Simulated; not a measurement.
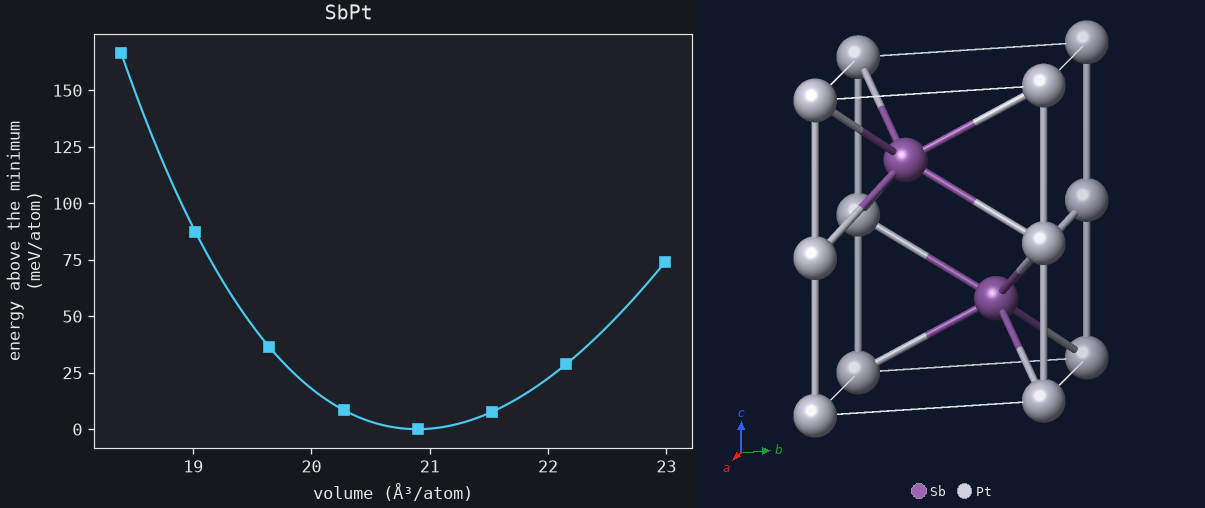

The figure shows the energy above the minimum against volume for SbPt, space group P6_3/mmc (No. 194). The conventional cell is drawn beside the plot.

Structure:
```
Sb Pt
1.0
     4.18204    0.00000    0.00000
    -2.09102    3.62175    0.00000
     0.00000    0.00000    5.51936
Sb Pt
2 2
Cartesian
  0.0000 2.4145 1.3798
  2.0910 1.2073 4.1395
  0.0000 0.0000 0.0000
  0.0000 0.0000 2.7597
```

Computed with an electronic-structure code: third-order Birch-Murnaghan fit to density functional energies at scaled volumes of the given relaxed cell, shape and atoms relaxed at each volume (as far as symmetry leaves them free); energies count from the fitted minimum; plane waves with PAW datasets, Γ-centred k mesh. Level: r2SCAN, no spin polarisation.

```tsv
setting	value
wave cutoff	500 eV
k mesh	12×12×8
occupations	Gaussian
smearing width	0.1 eV
```

This calculation gives: equilibrium volume 20.90 Å³/atom and bulk modulus 137 GPa.

Now Sb is replaced by Bi on all its sites, which gives BiPt in the same structure. How do these quantities change?

The equilibrium volume rises from 20.90 to 23.01 Å³/atom (+10 %) and the bulk modulus falls from 137 to 119 GPa (−13 %).

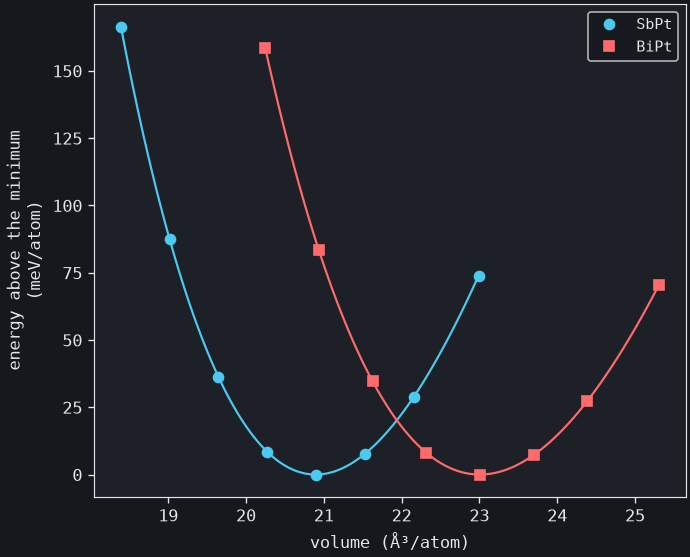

The two results together.

V0 and the bulk modulus come from third-order Birch–Murnaghan fits.

Wall time of the runs with 4 atoms in the input, where recorded: r2SCAN fixed-volume relaxation (14 runs), 51 s to 2.6 min each; r2SCAN cell relaxation (2 runs), 2.7 to 3.7 min each. They ran on one thread of Arm Neoverse V2 or Intel Xeon 6975P-C (Granite Rapids). Each time covers all that its run computed. The hosts were shared, so the times are rough. The program was a development build.
